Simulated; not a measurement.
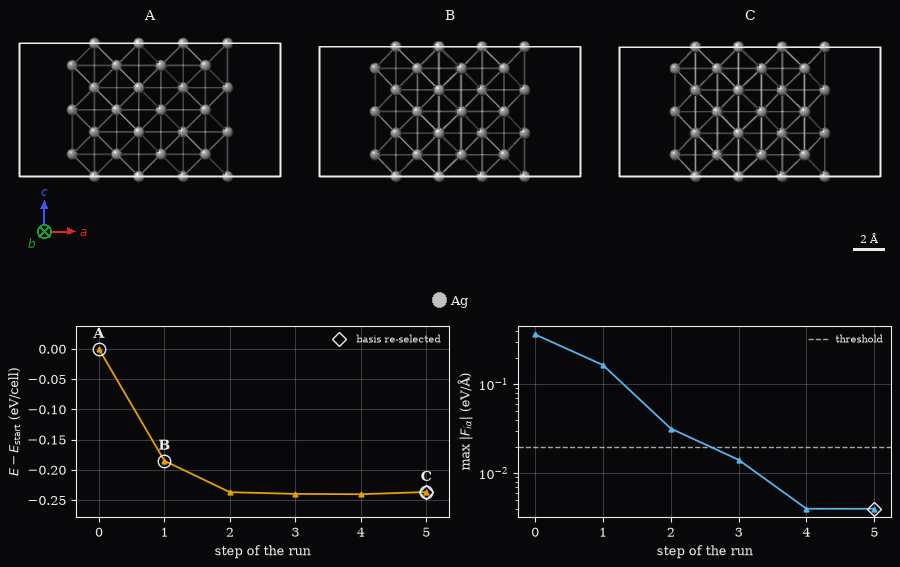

Frames of a relaxation of a wire of composition Ag, marked on the history of the run. A ball-and-stick model of the 3 repeat of the cell, with the vacuum cut short (origin shifted), seen along the b axis.

Case: wire along [1 1 0], 16 atoms a period.

Computed with an electronic-structure code, DFT PBE, scalar-relativistic, plane waves, PAW. Set-up: plane-wave cutoff 420 eV; k-point mesh 1 × 1 × 18; occupations gaussian; smearing width 0.05 eV; no spin polarisation; cell relaxed at fixed a, b, alpha, beta, gamma; force threshold 0.02 eV/Å; at most 45 steps.

### What happens along the run?

The largest moves relative to the structure's centre, 0.19 Å, are those of Ag atoms. Along the periodic axis the drawn cell goes c 8.797 → 8.557 Å (−2.7 %). Among the contacts that change: Ag–Ag 2.932 → 3.046 Å, Ag–Ag 2.932 → 2.830 Å, Ag–Ag 2.932 → 2.852 Å, Ag–Ag 2.932 → 3.009 Å. Bond angles that change, for instance: Ag–Ag–Ag 60.0° → 62.5°, Ag–Ag–Ag 90.0° → 92.2°. The energy falls by 0.236 eV per cell of the calculation in 4 accepted moves (5 points after the start). The largest force component goes from 0.36 to 0.004 eV/Å. The SCF was repeated once at an unchanged geometry on a basis and grid sized afresh for the cell, which shifted the energy by 3.7 meV per cell of the calculation at most. Energy changes below include the shifts from bases selected anew. From step 0 to 1: Ag atoms move most (0.19 Å), energy −0.185 eV per cell of the calculation. From step 1 to 5: Ag atoms move most (0.12 Å), energy −51.7 meV per cell of the calculation.

| step | E − E(0), meV/atom | largest force component, eV/Å | note |
| --- | --- | --- | --- |
| 0 | 0.00 | 0.3639 |  |
| 1 | -11.55 | 0.1650 |  |
| 2 | -14.79 | 0.0319 |  |
| 3 | -14.97 | 0.0142 |  |
| 4 | -15.00 | 0.0040 |  |
| 5 | -14.78 | 0.0040 | same geometry, new basis |

Cost: the PBE cell relaxation behind this (16 atoms in its input) took 4.8 min (wall time) on 4 threads of Intel Xeon Platinum 8488C (Sapphire Rapids), with a peak memory of 4.1 GiB. The command was `dft run input.yaml --threads 4 --pin off --max-ram 11264MiB --backend cpu --events-out ev --progress --plain --runs-dir out`. The host was shared, and the program was a development build.
